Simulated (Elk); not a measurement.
## Ag: 7 runs along one coordinate

System: Ag (Im-3m, 1 atom in the cell).
Method: Kohn-Sham DFT of a periodic cell, LDA, APW+lo converged, no spin polarisation (Elk 11.2.3 (patched build)).

The 7 runs differ only in the geometry, by an even scaling of the cell at fixed fractional positions. The structure derives from a Materials Project entry.

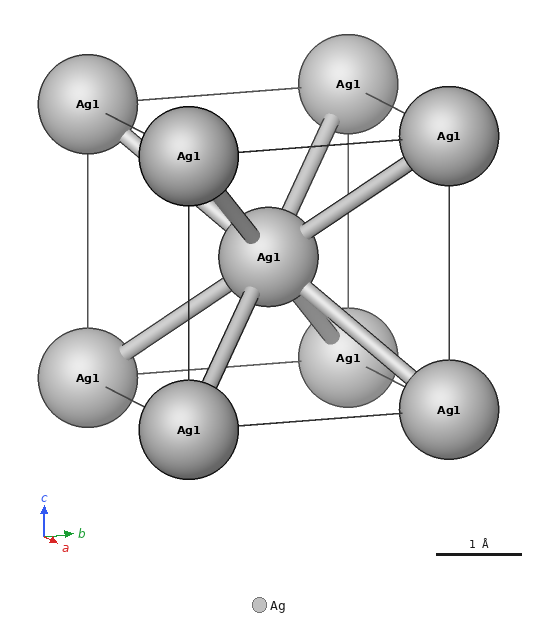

Figure 1. The structure of run 4 (ball-and-stick view of the cell 2 times as large as that of the calculation, set on its symmetry axes, seen slightly off an axis; atoms are numbered from 1 in the order of the input). An atom can appear more than once, as a periodic image.

**The input (elk.in) of run 4**
```
tasks
  0

xctype
  3

rgkmax
  10.0

gmaxvr
  20.0

lmaxapw
  10

lmaxo
  8

nrmtscf
  1.5

nxlo
  2

lorbcnd
  .true.

nempty
  8

epspot
  1e-06

epsengy
  1e-05

maxscl
  120

stype
  3

swidth
  0.001837466

tforce
  .true.

sppath
  './'

avec
  -3.12873261714 3.12873261714 3.12873261714
  3.12873261714 -3.12873261714 3.12873261714
  3.12873261714 3.12873261714 -3.12873261714

atoms
  1
  'Ag.in'
  1
  0.0000000000 0.0000000000 0.0000000000   0.000 0.000 0.000

ngridk
  11 11 11
```

**Species file Ag.in of run 4**
```
 'Ag'                                       : spsymb
 'silver'                                   : spname
  -47.0000                                  : spzn
   196631.6998                              : spmass
  0.291730E-06    2.5400    45.2731    600    : rminsp, rmt, rmaxsp, nrmt
  15                                        : nstsp
   1   0   1   2.00000  T                   : nsp, lsp, ksp, occsp, spcore
   2   0   1   2.00000  T
   2   1   1   2.00000  T
   2   1   2   4.00000  T
   3   0   1   2.00000  T
   3   1   1   2.00000  T
   3   1   2   4.00000  T
   3   2   2   4.00000  T
   3   2   3   6.00000  T
   4   0   1   2.00000  F
   4   1   1   2.00000  F
   4   1   2   4.00000  F
   4   2   2   4.00000  F
   4   2   3   6.00000  F
   5   0   1   1.00000  F
   1                                        : apword
    0.1500   0  F                           : apwe0, apwdm, apwve
   0                                        : nlx
   6                                        : nlorb
   0   2                                    : lorbl, lorbord
    0.1500   0  F                           : lorbe0, lorbdm, lorbve
    0.1500   1  F
   1   2                                    : lorbl, lorbord
    0.1500   0  F                           : lorbe0, lorbdm, lorbve
    0.1500   1  F
   2   2                                    : lorbl, lorbord
    0.1500   0  F                           : lorbe0, lorbdm, lorbve
    0.1500   1  F
   0   2                                    : lorbl, lorbord
    0.1500   0  F                           : lorbe0, lorbdm, lorbve
   -3.4920   0  T
   1   2                                    : lorbl, lorbord
    0.1500   0  F                           : lorbe0, lorbdm, lorbve
   -2.0961   0  T
   2   2                                    : lorbl, lorbord
    0.1500   0  F                           : lorbe0, lorbdm, lorbve
   -0.2735   0  T
```

Command:
```bash
OMP_NUM_THREADS=2 elk
```

Lattice vectors (Å) and fractional positions of run 4:
```
  -1.655654    1.655654    1.655654
   1.655654   -1.655654    1.655654
   1.655654    1.655654   -1.655654
Ag  0.000000  0.000000  0.000000
```

Run 5 differs from it as follows:
```diff
-  -3.12873261714 3.12873261714 3.12873261714
-  3.12873261714 -3.12873261714 3.12873261714
-  3.12873261714 3.12873261714 -3.12873261714
+  -3.14945330460 3.14945330460 3.14945330460
+  3.14945330460 -3.14945330460 3.14945330460
+  3.14945330460 3.14945330460 -3.14945330460
```

**Results, with one run withheld**

| run | volume per atom (Å³) | free energy per atom, from the lowest run given (meV) |
| --- | --- | --- |
| 1 | 17.065 | 0.00 |
| 2 | 17.428 | 17.09 |
| 3 | 17.791 | 38.22 |
| 4 | 18.154 | 62.79 |
| 5 | 18.517 | ? |
| 6 | 18.880 | 120.44 |
| 7 | 19.243 | 152.66 |

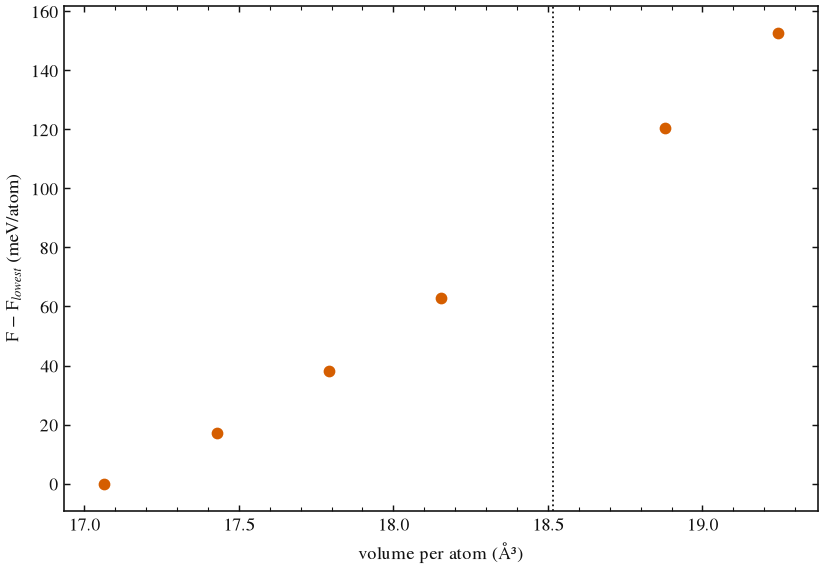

Figure 2. Free energy per atom of the runs given; the dotted line marks run 5.

Estimate the energy of run 5 from the others.

A cubic polynomial in V^(−2/3) (the Birch–Murnaghan form), fitted to the 6 runs given, misses them by at most 0.01 meV per atom. With x = V^(−2/3) − 0.14524 Å⁻², it reads F = 56.574 − 13065 x + 5.1855e+05 x² + 2.9741e+06 x³ (meV per atom). At run 5 it gives 90.35 meV per atom, and the run itself gives 90.36. The fit has no minimum inside this range.

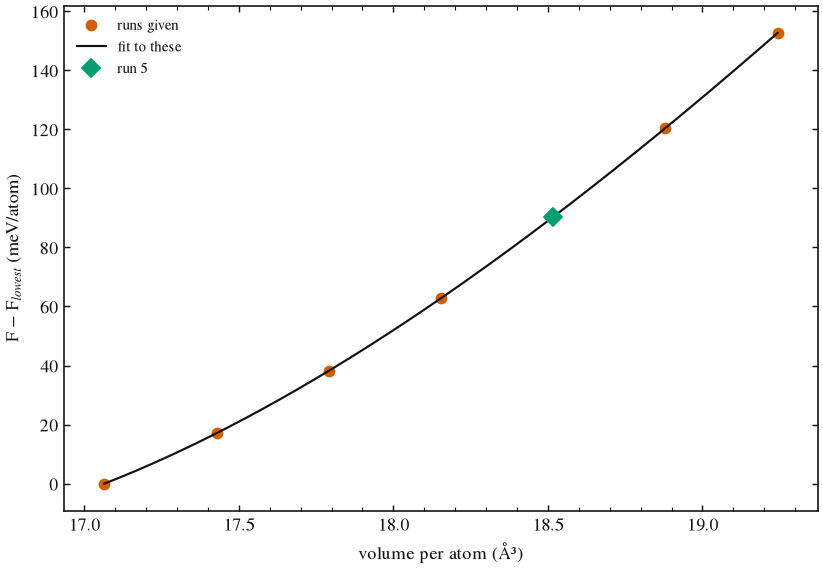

Figure 3. The fit and the withheld run.

**End of the output (run 5)**
```
[...]
 electron-nuclear            :     -11644.602357553
 Hartree                     :      1558.3378810028
 Madelung                    :     -6451.8734478834
 xc potential                :     -191.63006505303
 exchange                    :     -140.05489367300
 correlation                 :     -4.4719970733094
 electron entropic           :    -0.12333989255803E-03
 total energy                :     -5312.4392192531



Charges :
 core                        :    28.00000000
 valence                     :    19.00000000
 interstitial                :    1.220910504
 muffin-tins (core leakage)
  species : 1 (Ag)
   atom 1                    :    45.77908950     ( -0.1145899013E-05)
 total in muffin-tins        :    45.77908950
 total calculated charge     :    47.00003843
 total charge                :    47.00000000
 error                       :   0.3843224351E-04

┌──────────────────────────────┐
│ Self-consistent loop stopped │
└──────────────────────────────┘

Wrote STATE.OUT

Forces :
 species :    1 (Ag)
  atom :    1
   Hellmann-Feynman          :     0.00000000   -0.00000000    0.00000000
   IBS                       :     0.00000000    0.00000000   -0.00000000
   total force               :     0.00000000    0.00000000    0.00000000
   total magnitude           :     0.00000000
```

Cost: 7 timed runs behind this (LDA equation of state) needed 14 to 15 s of wall time each (median 15 s), on 2 threads of Arm Neoverse V1. The hosts were shared with other jobs, which can slow a run.
